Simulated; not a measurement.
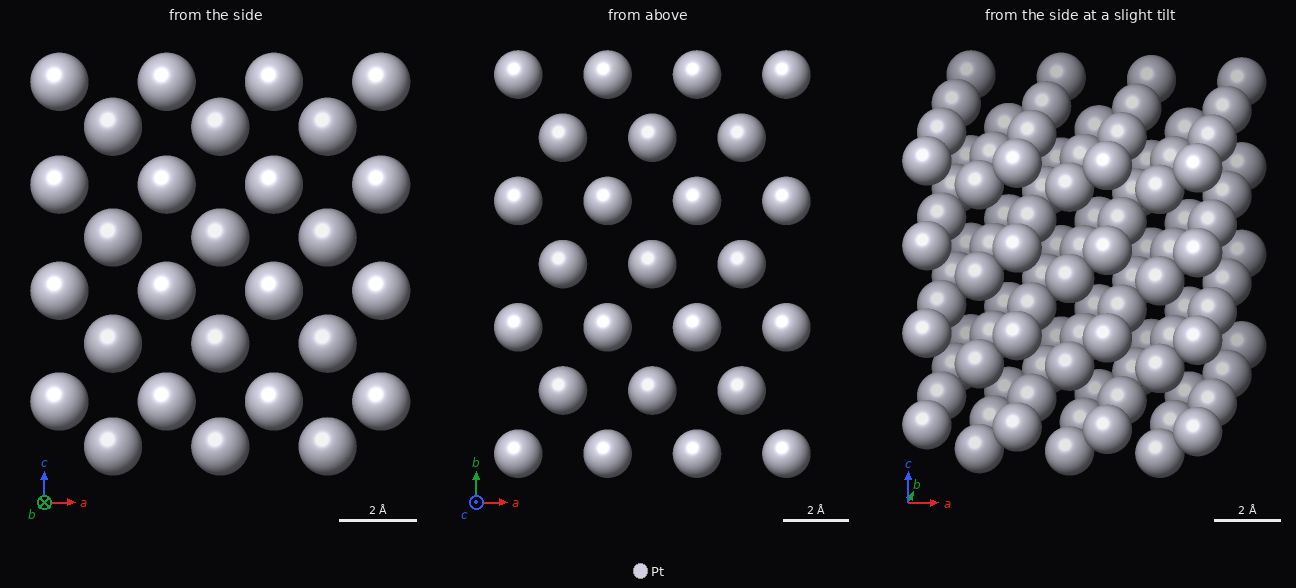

A spheres-only picture of a periodic slab, seen from the side, from above and from the side at a slight tilt. The surface normal points up in side views; the vacuum is left out. 3×3 cells are drawn in the plane, with atoms at the edges repeated.

The cell holds 8 Pt. The slab was cut from bulk Pt (Fm-3m).

**What height do the atoms span?**

About 9 Å from the lowest to the highest atom.

**What is the stacking of atomic planes, top to bottom?**

Eight planes: Pt / Pt / Pt / Pt / Pt / Pt / Pt / Pt.

**Which (hkl) is this?**

(1 1 0).

Results below were computed with DFT r2SCAN, scalar-relativistic, plane waves, PAW; the settings were a kinetic-energy cutoff of 500 eV, 12×9×1 k-mesh, Gaussian smearing of 0.1 eV, no spin polarisation.

**Estimate the work function for the two faces.**

5.26 eV on both faces.

Origin of the cell: a structure based on an entry of the Crystallography Open Database, from which, or from its relaxed cell, a slab was cut. The atoms were relaxed in a fixed cell with the program, DFT r2SCAN, scalar-relativistic, plane waves, PAW.

The r2SCAN relaxation behind this (8 atoms in its input) took 10 min on 2 threads of Arm Neoverse V1, with a peak memory of 1.8 GiB. Command: `dft run input.yaml --threads 2 --pin off --max-ram 5120MiB --backend cpu --events-out ev --progress --plain --runs-dir out`. The host was shared, so the time is rough. The program was a development build.
